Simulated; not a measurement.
The input:

```
crystal:
  lattice:
    - [3.046, 1.75860892, 2.7243333333]
    - [-3.046, 1.75860892, 2.7243333333]
    - [0.0, -3.5172178399, 2.7243333333]
  atoms:
    - { symbol: Rb, position: [0.0, 0.0, 0.0] }
    - { symbol: Cl, position: [0.4668, 0.4668, 0.4668] }
    - { symbol: O, position: [0.5277, 0.1389, 0.5277] }
    - { symbol: O, position: [0.5277, 0.5277, 0.1389] }
    - { symbol: O, position: [0.1389, 0.5277, 0.5277] }
kpoints:
  mp_grid: { grid: [5, 5, 5] }
  band_path:
    path:
      - [0.0, 0.0, 0.0]
      - [0.5, 0.5, 0.5]
      - [0.5555368166, 0.4444631834, 0.5]
      - [0.5, -0.4444631834, 0.4444631834]
      - [0.5, 0.0, 0.0]
      - [0.0, 0.0, 0.0]
      - [0.4722315917, -0.4722315917, 0.0]
      - [0.5277684083, 0.0, 0.4722315917]
      - [0.5, 0.0, 0.5]
    npoints: 14
scf:
  occupations: { method: fermi_dirac, width: 0.01 }
hamiltonian:
  xc: pbesol
  pseudopotentials: { kind: paw }
output:
  forces: true
  stress: true
  eigenvalues: true
  efg: { contact_densities: true }
  populations: true
  bader: true
  dos: { projected: true, de: 0.2, e_range: [-14, 8] }
  write_density: true
  write_potential: true
  elf: true
  volumetric_format: npy
```

Launched with:
```bash
dft run input.yaml --threads 2 --pin off --max-ram 5120MiB --backend cpu --events-out ev --progress --plain --runs-dir out
```

What will the band structure look like? The path is Γ–T–H2–H0–L–Γ–S0–S2–F.

The material is gapped. The gap along this path is 5.34 eV and direct: both edges lie at T. The top valence level at T is a single band, not degenerate (spin aside). The top valence band spans 0.6 eV and the lowest conduction band 1.1 eV. The direct gaps are 5.34 eV at T, 6.51 eV at Γ and 5.39 eV at H0.

The atoms aren't at rest in this cell (largest force 1.2 eV/Å), so the relaxed material can differ.

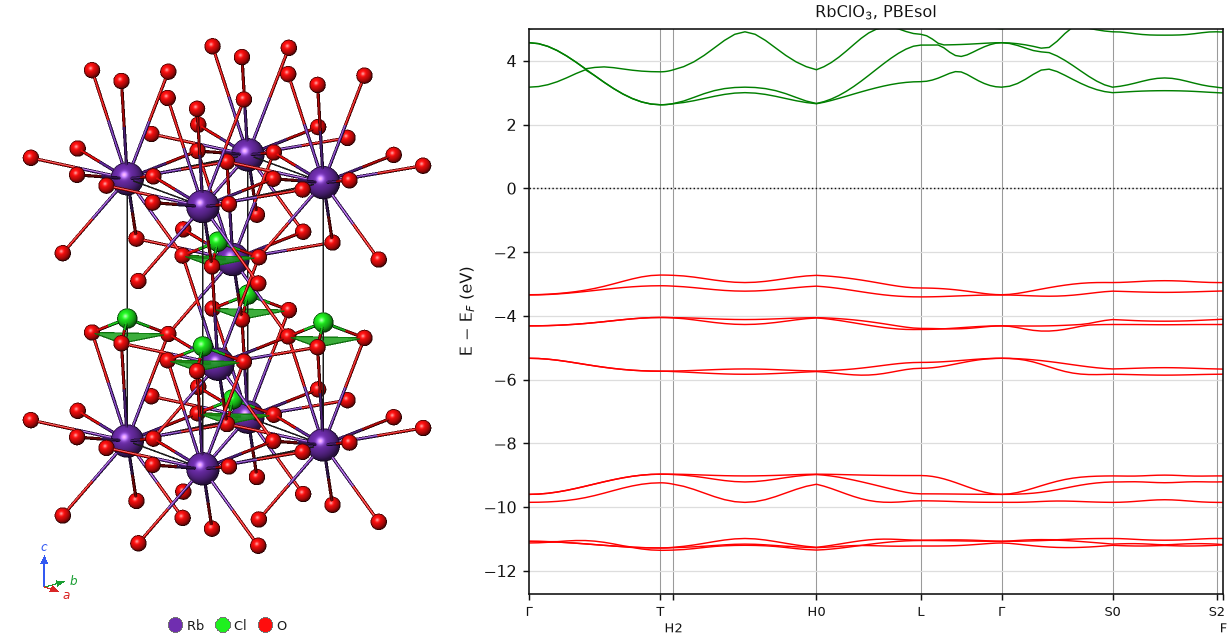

Band structure, beside the structure. Energies are counted from the Fermi level. The path runs straight from each named point to the next.

Timing: the run behind this (5 atoms in its input) took 43 s of wall time on 2 threads of Intel Xeon Platinum 8259CL (Skylake/Cascade Lake), with a peak memory of 0.46 GiB. The host was shared, and the program was a development build.
